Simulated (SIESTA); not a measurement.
System: BiBrO (space group P4/nmm).

How it was computed, with SIESTA 5.4.2: DFT in numerical atomic orbitals with pseudopotentials, no spin polarisation; energies at scaled volumes of the given cell, shape and fractions fixed, counted from the fit's minimum, third-order Birch-Murnaghan fit. All runs: no spin polarisation.

occupations Fermi–Dirac; smearing width 0.05 eV; potentials PseudoDojo 0.4 standard, converted to PSML, two zetas on semicore shells.

Settings that differ: PBEsol: k mesh 7×7×4; LDA: k mesh 5×5×3.

Describe the result: the energy against volume, with one curve for each functional. The cases: PBEsol; LDA.

The fitted equilibrium volumes, smallest first, are LDA 20.608, PBEsol 21.187 Å³/atom. The fitted bulk moduli, smallest first, are PBEsol 89.6, LDA 96.9 GPa.

PBEsol:
```tsv
volume (Å³/atom)	energy (meV/atom)
19.40	49.36
19.82	28.03
20.23	13.14
20.64	4.06
21.06	0.25
21.47	1.03
21.88	6.00
```

LDA:
```tsv
volume (Å³/atom)	energy (meV/atom)
19.40	23.72
19.82	9.85
20.23	2.16
20.64	0.02
21.06	2.85
21.47	10.09
21.88	21.34
```

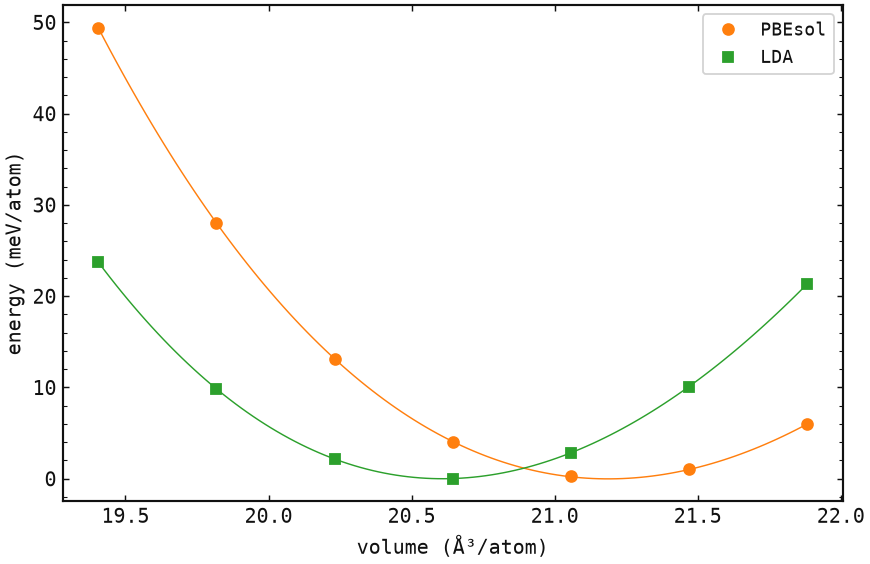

Note: mulliken charges of long orbitals; spin-orbit coupling left out, heavy elements; the atomic fractions, and in a volume scan the shape, are frozen while scaling, which makes layered, chain and framework solids too stiff.

Wall-clock times with 6 atoms in the input: PBEsol single point (7 runs), 1.9 to 2.2 min each; LDA single point (7 runs), 3.7 to 4.4 min each; PBEsol equation of state, 14 min; LDA equation of state, 29 min. They ran on one thread of Arm Neoverse V1 or Intel Xeon at 2.5 GHz (Skylake/Cascade Lake). The times give a sense of scale, and aren't a controlled comparison. The hosts were shared with other jobs, which can slow a run.
